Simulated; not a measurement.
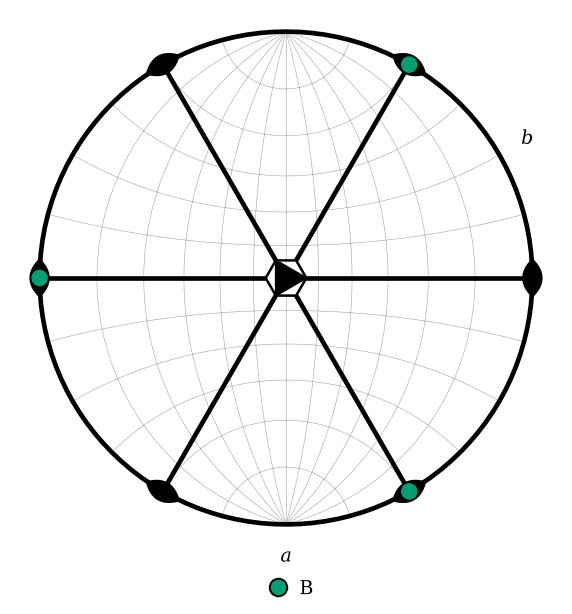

For BN, the geometry relaxed with the program, DFT PBE, scalar-relativistic, plane waves, PAW: directions from one nitrogen atom at (2/3, 1/3, 1/2) to its bonded neighbours, in stereographic projection down c (filled: above the plane of the page or in it, open: below). Geometry calculated from the standardised cell; symmetry tolerance 0.002 Å.

Neighbours are counted up to 1.80 Å for B. The symmetry elements of the site are drawn in: heavy lines are mirror planes (a heavy rim: a mirror in the plane of the page); lens, triangle, square and hexagon are 2-, 3-, 4- and 6-fold axes, a lens in an open square is −4, a triangle in an open hexagon −6; thin dashed diameters join the ends of axes that lie in the page; a small open circle marks inversion.

```cif
data_structure
_symmetry_space_group_name_H-M 'P 1'
_symmetry_Int_Tables_number 1
_cell_length_a 2.5121
_cell_length_b 2.5121
_cell_length_c 8.3613
_cell_angle_alpha 90.000
_cell_angle_beta 90.000
_cell_angle_gamma 120.000
_cell_volume 45.70
loop_
_atom_site_label
_atom_site_type_symbol
_atom_site_fract_x
_atom_site_fract_y
_atom_site_fract_z
_atom_site_occupancy
B1 B 0.00000 0.00000 0.00000 1
B2 B 0.33333 0.66667 0.50000 1
N1 N 0.33333 0.66667 0.00000 1
N2 N 0.66667 0.33333 0.50000 1
```

How many neighbours are there, and at what angles?

Answer. 3: 3 B at 1.45 Å. Angles between bonds: 120° (3×).

What is the site's symmetry in the crystal?

Answer. Point group -6m2 (D3h), order 12: one −6 axis, three twofold axes, four mirror planes. In P-6m2 (No. 187) this is Wyckoff position 1f.

A run of the PBE cell relaxation behind this (4 atoms in its input) needed 7.6 s on one thread of Arm Neoverse V1, with a peak memory of 0.32 GiB. Command: `dft run input.yaml --threads 1 --pin off --max-ram 2560MiB --backend cpu --events-out ev --progress --plain --runs-dir out`. The host was shared with other jobs. The program was a development build.
